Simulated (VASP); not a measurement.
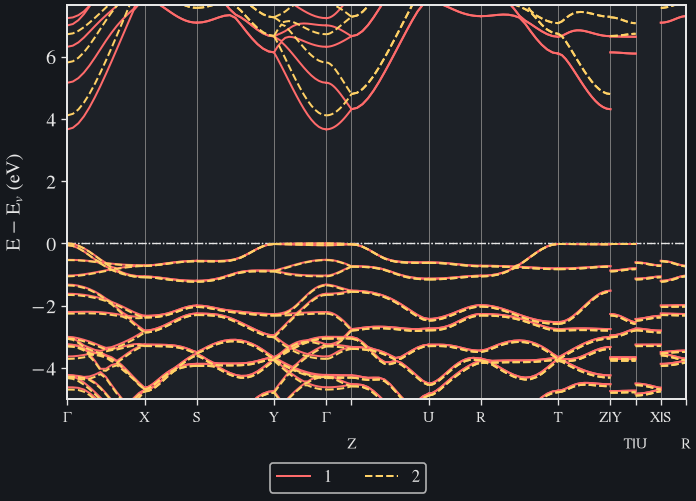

Band structures of Al2O3, space group Pnnm (No. 58), 10 atoms in the cell (a = 4.61 Å, b = 9.56 Å, c = 3.12 Å, α = 90.00°, β = 90.00°, γ = 90.00°), by two methods on the same cell. Each is counted from its own valence-band top.

Question: Which curve is which? The methods: revPBE, r2SCAN.

Answer: 1 is revPBE; 2 is r2SCAN. revPBE gives a gap of 3.66 eV along the path and r2SCAN gives a gap of 4.11 eV along the path.

Settings. revPBE: VASP PAW PBE potentials, release 64 (Al, O), no spin polarisation, no spin-orbit coupling, 5×3×7 k mesh, 520 eV cutoff, Fermi-Dirac smearing of 0.05 eV (VASP). r2SCAN: VASP PAW PBE potentials, release 64 (Al, O), no spin polarisation, no spin-orbit coupling, 5×3×7 k mesh, 520 eV cutoff, Fermi-Dirac smearing of 0.05 eV (VASP 6.6.1).

In reduced coordinates of the cell that was run, X is (0, 0, 0.5), S is (0.5, 0, 0.5), Y is (0.5, 0, 0), Z is (0, 0.5, 0), U is (0, 0.5, 0.5), R is (0.5, 0.5, 0.5) and T is (0.5, 0.5, 0). The cell is at 2 GPa in revPBE and −4 GPa in r2SCAN. The PAW data sets were made with another functional. LDA, GGA and most meta-GGA functionals understate gaps. The usual form of Al2O3 is corundum.

Wall-clock times with 10 atoms in the input: revPBE band structure, 6.7 min; r2SCAN band structure, 25 min. They ran on one MPI rank of AMD EPYC 9R45 (Zen 5). Launch command: `mpirun -np 1 vasp_std > vasp.out`. This isn't a like-for-like benchmark. The hosts were shared, so the times are rough.
